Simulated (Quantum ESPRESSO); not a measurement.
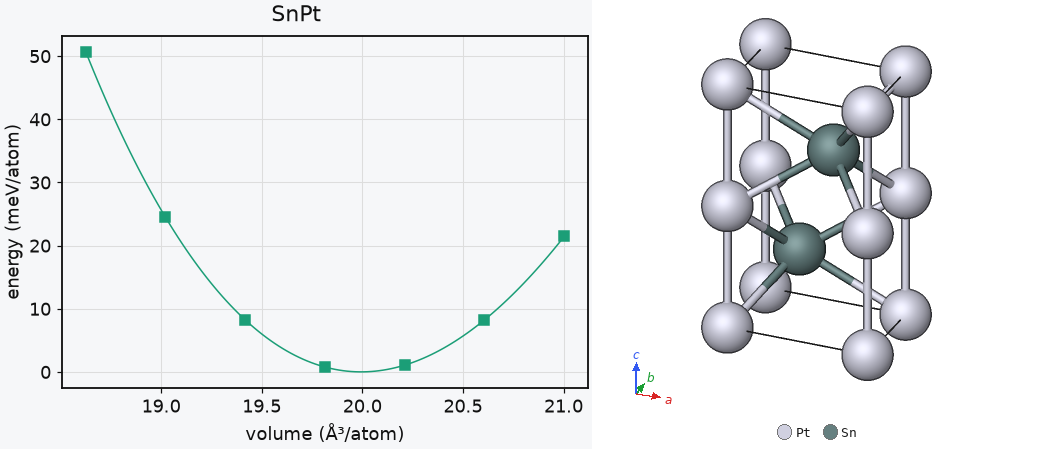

The picture above shows the energy against volume for SnPt, space group P6_3/mmc (No. 194). The conventional cell is drawn beside the plot.

Structure:
```
CELL_PARAMETERS angstrom
4.10140 0.00000 0.00000
-2.05070 3.55192 0.00000
0.00000 0.00000 5.44050
ATOMIC_POSITIONS crystal
Pt 0.00000 0.00000 0.50000
Pt 0.00000 0.00000 0.00000
Sn 0.66667 0.33333 0.75000
Sn 0.33333 0.66667 0.25000
```

Computed with Quantum ESPRESSO 7.5: plane-wave DFT, no spin polarisation; energies at scaled volumes of the given cell, shape and fractions fixed, counted from the fit's minimum, third-order Birch-Murnaghan fit. Level: PBEsol.

- k mesh: 8×8×5
- occupations: Fermi–Dirac
- smearing width: 0.05 eV
- potentials: GBRV 1.5 PBEsol
- wave cutoff: 925.2 eV
- density cutoff: 7401 eV

This calculation gives: equilibrium volume 19.99 Å³/atom and bulk modulus 150 GPa.

Now Pt is replaced by Au on all its sites, which gives SnAu in the same structure. The second calculation uses k mesh 7×7×5. How do these quantities change?

The equilibrium volume rises from 19.99 to 22.55 Å³/atom (+13 %) and the bulk modulus falls from 150 to 86 GPa (−43 %).

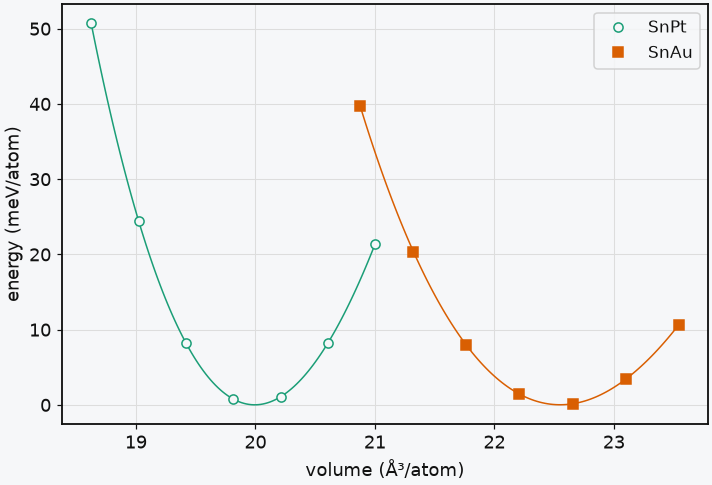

The two results together.

For both, limits of the calculation: spin-orbit coupling left out, heavy elements; the atomic fractions, and in a volume scan the shape, are frozen while scaling, which makes layered, chain and framework solids too stiff.

V0 and the bulk modulus come from third-order Birch–Murnaghan fits.

Of two timed runs behind this (PBEsol equation of state; inputs of 4 atoms), the shorter took 9.9 min of wall time and the longer 10 min, on 2 MPI ranks of Arm Neoverse V2 or Intel Xeon Platinum 8175M (Skylake/Cascade Lake). Launch command: `OMP_NUM_THREADS=1 mpirun -n 2 pw.x -nk 2 -in pw.in > pw.out`. The hosts were shared, so the times are rough.
